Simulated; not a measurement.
Input

```
crystal:
  lattice:
    - [4.9824883855, -2.4543465223, -0.0333434968]
    - [4.9824883855, 2.4543465223, -0.0333434968]
    - [-2.6156690231, 0.0, 6.5123393063]
  atoms:
    - { symbol: V, position: [0.0, 0.0, 0.5], spin: 1.47 }
    - { symbol: V, position: [0.0, 0.0, 0.0], spin: 1.47 }
    - { symbol: V, position: [0.3658940451, 0.3786546486, 0.2820060186], spin: 1.29 }
    - { symbol: V, position: [0.3786546486, 0.3658940451, 0.7820060186], spin: 1.29 }
    - { symbol: V, position: [0.6213453514, 0.6341059549, 0.2179939814], spin: 1.29 }
    - { symbol: V, position: [0.6341059549, 0.6213453514, 0.7179939814], spin: 1.29 }
    - { symbol: O, position: [0.5750421071, 0.2598802648, 0.5552171686] }
    - { symbol: O, position: [0.2598802648, 0.5750421071, 0.0552171686] }
    - { symbol: O, position: [0.1927237885, 0.8072762115, 0.75] }
    - { symbol: O, position: [0.8072762115, 0.1927237885, 0.25] }
    - { symbol: O, position: [0.0420024454, 0.3435583065, 0.6621541353] }
    - { symbol: O, position: [0.3435583065, 0.0420024454, 0.1621541353] }
    - { symbol: O, position: [0.4249578929, 0.7401197352, 0.4447828314] }
    - { symbol: O, position: [0.7401197352, 0.4249578929, 0.9447828314] }
    - { symbol: O, position: [0.9579975546, 0.6564416935, 0.3378458647] }
    - { symbol: O, position: [0.6564416935, 0.9579975546, 0.8378458647] }
basis:
  ecutwfc: 420
kpoints:
  mp_grid: { grid: [8, 8, 6] }
hamiltonian:
  xc: pbesol
scf:
  occupations: { method: gaussian, width: 0.1 }
output:
  forces: true
  stress: true
  eigenvalues: true
  populations: true
  write_density: true
  write_potential: true
  elf: true
  volumetric_format: npy
magnetization:
  spin_polarized: true
relax:
  adjacent_minimum: "off"
  f_tol: 0.005
  max_steps: 80
  cell: { stress_tol: 0.05 }
```

Command:

```sh
dft run input.yaml --threads 4 --pin off --max-ram 10240MiB --backend cpu --events-out ev --progress --plain --runs-dir out
```

Below, planes, directions and counts refer to the conventional cell (a = 9.96 Å, b = 4.91 Å, c = 7.02 Å, α = 90.00°, β = 112.26°, γ = 90.00°).

Space group C2/c; spin-polarised.

Computed with DFT PBEsol, scalar-relativistic, plane waves, PAW.

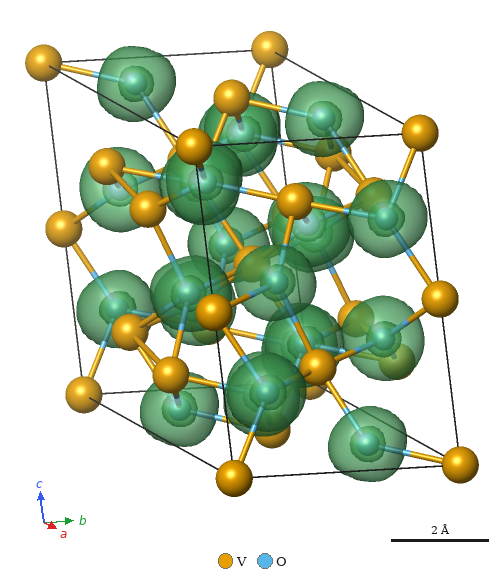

V3O5. Isosurface of the electron localisation function at 0.7 (green), seen slightly off an axis. Core shells and regions of very low density are left out. Sticks mark near contacts.

In a PAW calculation such maps are meaningful between the atoms, not at the nuclei.

**What do the ELF domains correspond to?**

The ELF exceeds this value in 20 regions wrapped around O (the valence shell of each), counted in one cell of 32 atoms. Any copies at cell faces, edges or corners count once.

Values along some short contacts:
V–O (1.83 Å): the ELF peaks at about 0.85 in the valence shell of O, 0.6 Å from its nucleus, and is about 0.20 at the midpoint: no localised pair shows between them. V–V (2.75 Å): the ELF is about 0.10 at the midpoint; no localised pair shows between them.

Timing: the PBEsol cell relaxation behind this (16 atoms in its input) took 3 min of wall time on 4 threads of Intel Xeon 6975P-C (Granite Rapids), with a peak memory of 2.4 GiB. The host was shared, so the time is rough. The program was a development build.
